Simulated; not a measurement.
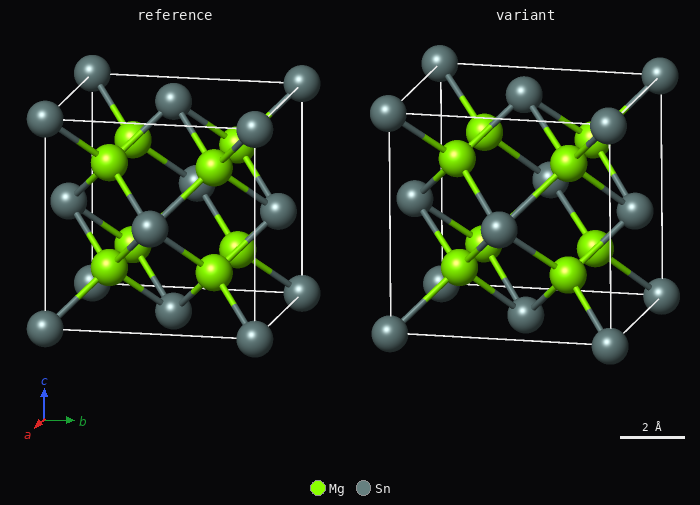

Left: a symmetric starting cell of Mg₂Sn. Right: the same structure after one change, at the same scale. Style: ball-and-stick. Shown: the conventional cell (4 times the calculation's cell), slightly off an axis. Lengths and directions refer to the drawn axes.

Computed with DFT PBEsol, scalar-relativistic, plane waves, PAW. Settings: plane-wave cutoff 420 eV; k-point mesh 9 × 9 × 9; occupations gaussian; smearing width 0.1 eV; no spin polarisation.

> Which change leads from the left to the right?

The cell is strained by +2.8 % along [1 1 1] and +5.8 % across it (volume +15.1 %) and atoms are displaced by up to 0.08 Å (root mean square over those that move 0.06 Å) relative to the cell: Sn 0.06 Å along [−1 −1 −1]. No relaxation follows. The starting cell wasn't computed here and needn't be at equilibrium, so the pressure needn't be due to the change alone.

> And its effect?

The pressure is −4.4 GPa (not all of it need come from the change, since the unchanged cell can be under pressure at this level too). The principal stresses (compression positive) are −3.0 GPa along [1 1 1] and −5.1 GPa across it. The largest force is 0.4 eV/Å, on a Mg atom. The forces point straight back along the displacements (cosine −0.99). Among the bonded contacts that change: Mg–Sn 2.927 → 2.862 to 3.138 Å. The space group (tolerance 0.01 Å) goes from Fm-3m (No. 225) to R3m (No. 160).

Cost: the PBEsol single point behind this (3 atoms in its input) took 10 s of wall time on one thread (processor not recorded). The program was a development build.
